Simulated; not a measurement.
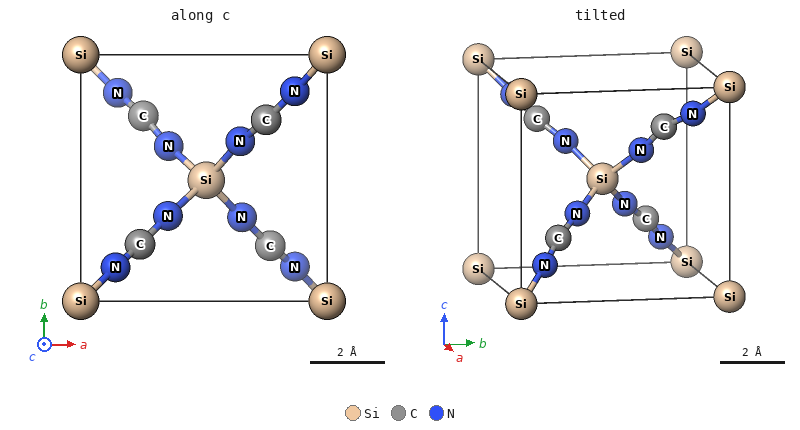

Ball-and-stick representation of a periodic structure, projected along the c axis and slightly off an axis. One unit cell is framed, with atoms on its boundary repeated.

SiC2N4, a = 6.69 Å, b = 6.69 Å, c = 6.69 Å, α = 90.00°, β = 90.00°, γ = 90.00°.

Theory: DFT PBE, scalar-relativistic, plane waves, PAW. Numerical settings: a kinetic-energy cutoff of 420 eV, the zone sampled with 4×4×4 points, Gaussian smearing of 0.05 eV, no spin polarisation.

Q: What is the electronic character?

A: An insulator at this level, with a gap of 3.70 eV on the k-mesh (the true edges may lie between mesh points, so the gap can be somewhat smaller).

Q: What is the pressure at this volume?

A: The computed pressure is 1.0 GPa (compressed: it would expand). The stress isn't hydrostatic: its largest component is 2.9 GPa in size.

Origin of the cell: a structure as deposited in the Crystallography Open Database. The cell was then strained or its atoms displaced on purpose. The program was used for an electronic-structure calculation on it.

At this level of theory the cell isn't at rest (force components up to 6.3 eV/Å), so its distances can differ from those at equilibrium, the more so the softer the solid.

Timing: the PBE single point behind this (14 atoms in its input) needed 12 s of wall time on 4 threads of Intel Xeon at 2.7 GHz, with a peak memory of 0.79 GiB. Launch command: `dft run input.yaml --threads 4 --pin off --max-ram 9216MiB --backend cpu --events-out ev --progress --plain --runs-dir out`. The host was shared, so the time is rough. The program was a development build.
